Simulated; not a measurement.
System: CdS, space group P6_3mc (No. 186).

Structure:
```
CELL_PARAMETERS angstrom
4.13480 0.00000 0.00000
-2.06740 3.58080 0.00000
0.00000 0.00000 6.74900
ATOMIC_POSITIONS crystal
Cd 0.33333 0.66667 0.00000
Cd 0.66667 0.33333 0.50000
S 0.33333 0.66667 0.38500
S 0.66667 0.33333 0.88500
```

One of the inputs:
```
crystal:
  lattice:
    - [4.1621827776, 0.0, 0.0]
    - [-2.0810913888, 3.6045560206, 0.0]
    - [0.0, 0.0, 6.7936966668]
  atoms:
    - { symbol: Cd, position: [0.3333333333, 0.6666666667, 0.0] }
    - { symbol: Cd, position: [0.6666666667, 0.3333333333, 0.5] }
    - { symbol: S, position: [0.3333333333, 0.6666666667, 0.385] }
    - { symbol: S, position: [0.6666666667, 0.3333333333, 0.885] }
kpoints:
  mp_grid: { grid: [7, 7, 4] }
scf:
  occupations: { method: fermi_dirac, width: 0.01 }
hamiltonian:
  xc: pbe
  pseudopotentials: { kind: all_electron, datasets: crystal }
output:
  forces: true
  stress: true
  eigenvalues: true
  efg: { contact_densities: true }
```

Run as:
```bash
dft run input.yaml --threads 1 --pin off --max-ram 4096MiB --backend cpu --events-out ev --progress --plain --runs-dir out
```

Method: periodic Kohn-Sham DFT of a crystal at fixed atoms, scaled to the stated factor times the given cell; pressure positive in compression. Level: PBE.

- method: all-electron PAW
- relativity: scalar
- k mesh: 7×7×4
- occupations: Fermi–Dirac
- smearing width: 0.01 eV
- nucleus: Gaussian

V(given) is 24.98 Å³/atom.

What does the calculation give for the pressure and largest field gradient Vzz against V/V(given)? The V/V(given) takes the values 0.96, 0.99, 1.02, 1.06.

The pressure falls from 5.437 GPa at V/V(given) 0.96 to −0.755 GPa at 1.06, and changes sign near 1.05. The largest field gradient Vzz falls from 3.399 1e21 V/m² at V/V(given) 0.96 to 3.063 1e21 V/m² at 1.06.

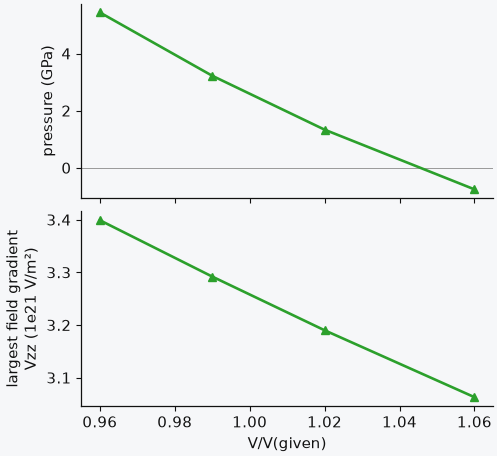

Keep in mind: field gradient without spin-orbit coupling on heavy atoms; the atomic fractions, and in a volume scan the shape, are frozen while scaling, which makes layered, chain and framework solids too stiff.

Time and hardware: 4 timed runs behind this (inputs of 4 atoms) needed 11 to 14 s of wall time each, on one thread of Arm Neoverse V2. The hosts were shared, so the times are rough. The program was a development build.
